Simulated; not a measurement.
MoWS₄ (interface cell)

Input file:

```
crystal:
  lattice:
    - [5.4440449712, 0.0, 0.0]
    - [1.8146816571, 6.2832906224, 0.0]
    - [32.6641539852, -5.6985e-05, 18.8760899271]
  atoms:
    - { symbol: Mo, position: [0.3410709343, -4.7718e-06, 0.0264885367] }
    - { symbol: S, position: [0.5917571697, 0.2479365219, 0.0264885367] }
    - { symbol: S, position: [0.7570796869, 0.7519689705, 0.0264885367] }
    - { symbol: Mo, position: [0.3415324263, -4.0167e-06, 0.109745208] }
    - { symbol: S, position: [0.5922186617, 0.247937277, 0.109745208] }
    - { symbol: S, position: [0.7575411789, 0.7519697256, 0.109745208] }
    - { symbol: Mo, position: [0.3419939183, -3.2616e-06, 0.1930018793] }
    - { symbol: S, position: [0.5926801537, 0.2479380321, 0.1930018793] }
    - { symbol: S, position: [0.7580026708, 0.7519704807, 0.1930018793] }
    - { symbol: Mo, position: [0.3424554103, -2.5065e-06, 0.2762585506] }
    - { symbol: S, position: [0.5931416457, 0.2479387872, 0.2762585506] }
    - { symbol: S, position: [0.7584641628, 0.7519712357, 0.2762585506] }
    - { symbol: Mo, position: [0.3429169023, -1.7514e-06, 0.3595152219] }
    - { symbol: S, position: [0.5936031377, 0.2479395423, 0.3595152219] }
    - { symbol: S, position: [0.7589256548, 0.7519719908, 0.3595152219] }
    - { symbol: Mo, position: [0.3433783943, -9.964e-07, 0.4427718932] }
    - { symbol: S, position: [0.5940646297, 0.2479402973, 0.4427718932] }
    - { symbol: S, position: [0.7593871468, 0.7519727459, 0.4427718932] }
    - { symbol: W, position: [0.3439657345, -0.0020026004, 0.5261055292] }
    - { symbol: S, position: [0.5943170365, 0.2472823918, 0.5261055813] }
    - { symbol: S, position: [0.7605473998, 0.7486322557, 0.5261045692] }
    - { symbol: W, position: [0.3435042425, -0.0020033555, 0.6095155246] }
    - { symbol: S, position: [0.5938555445, 0.2472816367, 0.6095155767] }
    - { symbol: S, position: [0.7600859078, 0.7486315006, 0.6095145645] }
    - { symbol: W, position: [0.3430427505, -0.0020041106, 0.6929255199] }
    - { symbol: S, position: [0.5933940525, 0.2472808816, 0.692925572] }
    - { symbol: S, position: [0.7596244158, 0.7486307455, 0.6929245599] }
    - { symbol: W, position: [0.3425812585, -0.0020048657, 0.7763355153] }
    - { symbol: S, position: [0.5929325605, 0.2472801265, 0.7763355674] }
    - { symbol: S, position: [0.7591629238, 0.7486299904, 0.7763345552] }
    - { symbol: W, position: [0.3421197665, -0.0020056208, 0.8597455106] }
    - { symbol: S, position: [0.5924710685, 0.2472793714, 0.8597455627] }
    - { symbol: S, position: [0.7587014318, 0.7486292353, 0.8597445506] }
    - { symbol: W, position: [0.3416582745, -0.0020063758, 0.943155506] }
    - { symbol: S, position: [0.5920095765, 0.2472786164, 0.9431555581] }
    - { symbol: S, position: [0.7582399398, 0.7486284803, 0.9431545459] }
basis:
  ecutwfc: 420
kpoints:
  mp_grid: { grid: [5, 4, 2] }
hamiltonian:
  xc: pbesol
scf:
  occupations: { method: gaussian, width: 0.02 }
output:
  forces: true
  stress: true
  eigenvalues: true
  populations: true
  write_density: true
  write_potential: true
  elf: true
  volumetric_format: npy
relax:
  adjacent_minimum: "off"
  f_tol: 0.02
  max_steps: 70
  cell: { fix: [a, b, gamma], stress_tol: 0.15 }
```

Command:

```sh
dft run input.yaml --threads 4 --pin off --max-ram 10240MiB --backend cpu --events-out ev --progress --plain --runs-dir out
```

The fields are those of the run's last geometry, not of the input's.

Computed without spin polarisation.

Level of theory: DFT PBEsol, scalar-relativistic, plane waves, PAW.

The density is the valence pseudo-density of a PAW calculation; it isn't the true density close to the nuclei.

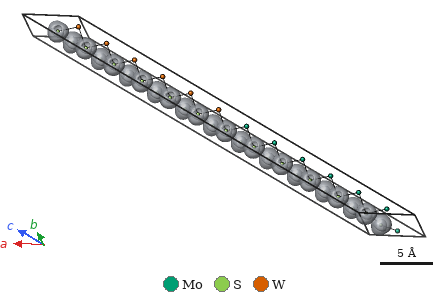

Figure 1. Isosurface of the ELF at 0.75 (grey), seen at an oblique angle. Only the valence region is drawn (cores and ρ < 0.01 e/Å³ removed). Sticks mark near contacts.

> Where are the electrons localised?

The ELF exceeds this value in 24 regions wrapped around S (the valence shell of each), counted in one cell of 36 atoms. Any copies at cell faces, edges or corners count once.


Mo–S (2.39 Å): the ELF peaks at about 0.85 in the valence shell of S, 0.8 Å from its nucleus, and is about 0.45 at the midpoint. W–S (2.39 Å): the ELF peaks at about 0.85 in the valence shell of S, 0.8 Å from its nucleus, and is about 0.50 at the midpoint.

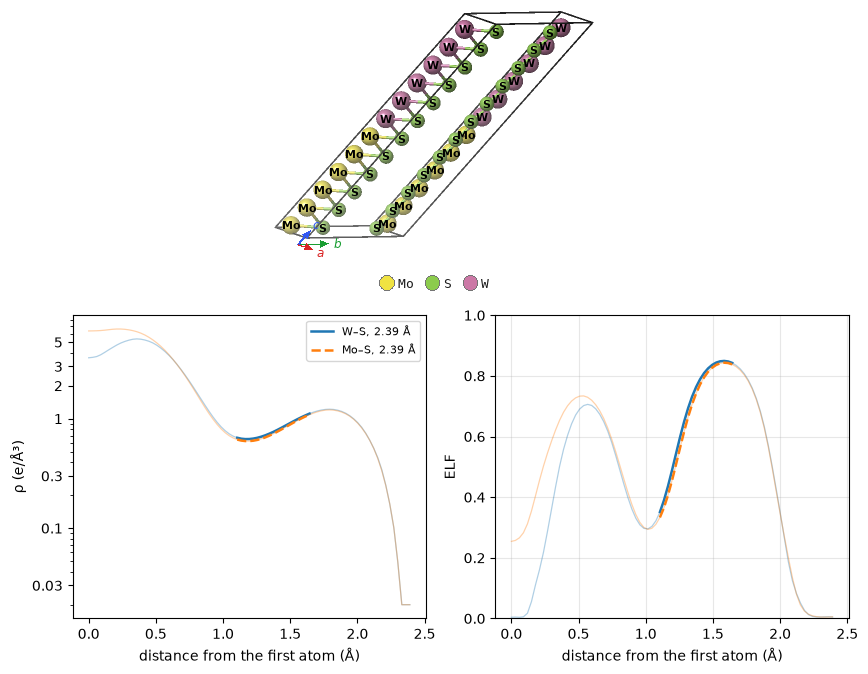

Figure 2. Valence electron density and electron localisation function along straight lines between neighbouring atoms. Thin, pale parts lie inside the atomic spheres. The structure is drawn too.

> What can be read from the curves?

W–S (2.39 Å): ρ at the midpoint is about 0.65 e/Å³; the ELF peaks at about 0.85 in the valence shell of S, 0.8 Å from its nucleus, and is about 0.50 at the midpoint.
Mo–S (2.39 Å): the density is about 0.62 e/Å³ at the midpoint; the ELF peaks at about 0.85 in the valence shell of S, 0.8 Å from its nucleus, and is about 0.45 at the midpoint.

> Does the calculation give a band gap?

It is gapped, with a Kohn–Sham gap of 1.0 eV on the k-point mesh (the band edges may lie off the mesh, which would make the gap smaller).

The PBEsol cell relaxation behind this (36 atoms in its input) took 3.5 min of wall time on 4 threads of Intel Xeon 6975P-C (Granite Rapids), with a peak memory of 3.9 GiB. The host was shared, so the time is rough. The program was a development build.
